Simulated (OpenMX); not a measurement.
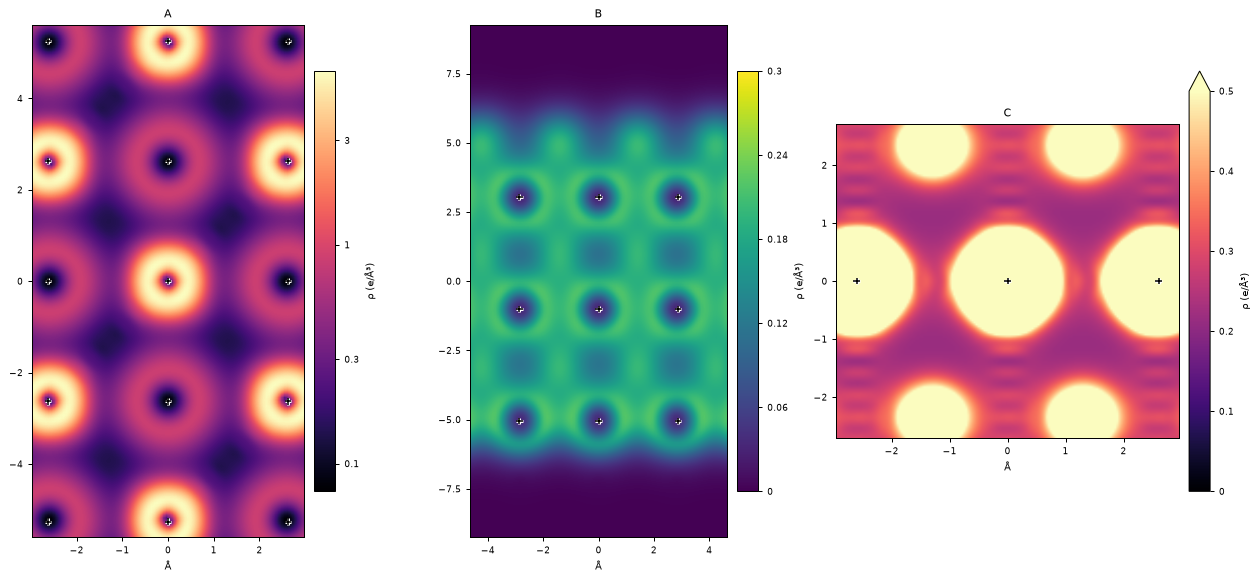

The valence charge density (pseudo) of 3 systems, each on a plane through atoms (crosses mark nuclei in the plane).

Computed with OpenMX, Kohn-Sham DFT of a periodic cell, PBE, OpenMX 2013 PBE set.

System 1: MoSe, the (100) plane of the conventional cell. Space group Fm-3m; a generated structure, not necessarily the stable one.

```
CELL_PARAMETERS angstrom
5.25994 -0.00043 -0.00044
-0.00042 5.25995 -0.00042
-0.00044 -0.00043 5.25994
ATOMIC_POSITIONS crystal
Mo 0.00000 0.00000 0.00000
Mo 0.50000 0.50000 0.00000
Mo 0.50000 0.00000 0.50000
Mo 0.00000 0.50000 0.50000
Se 0.50000 0.00000 0.00000
Se 0.00000 0.50000 0.00000
Se 0.00000 0.00000 0.50000
Se 0.50000 0.50000 0.50000
```

System 2: V, the (100) plane of the conventional cell. Space group P6₃/mmc; a cell that goes back to a database of computed crystals (as listed there, or changed since), not necessarily the ambient phase.

System 3: Al (slab), the (100) plane of the calculation cell, a cut from vacuum to vacuum. 

```
CELL_PARAMETERS angstrom
2.86234 0.00000 0.00000
0.00000 2.86234 0.00000
0.00000 0.00000 25.11990
ATOMIC_POSITIONS crystal
Al 0.50000 0.50000 0.29857
Al 0.00000 0.00000 0.37914
Al 0.50000 0.50000 0.45971
Al 0.00000 0.00000 0.54029
Al 0.50000 0.50000 0.62086
Al 0.00000 0.00000 0.70143
```

Match each panel to its system.

Panel A is system 1, MoSe: the plane holds Mo and Se. Mo–Se (2.63 Å): the density is about 0.36 e/Å³ at the midpoint. Panel B is system 3, Al: the plane holds Al. Al–Al (2.86 Å): the density is about 0.2 e/Å³ at the midpoint. Panel C is system 2, V: the plane holds V. V–V (2.60 Å): the density is about 0.3 e/Å³ at the midpoint.

Wall times: PBE single point (2 runs, 2 to 6 atoms), 2.3 to 5.7 min each; PBE cell relaxation (2 atoms), 6.5 min. They ran on one thread of AMD EPYC 7R43 (Zen 3) or Intel Xeon 6975P-C (Granite Rapids). Launch command of the longest: `openmx MoSe.dat -nt 1 > MoSe.std`. Each time covers all that its run computed. The hosts were shared, so the times are rough.
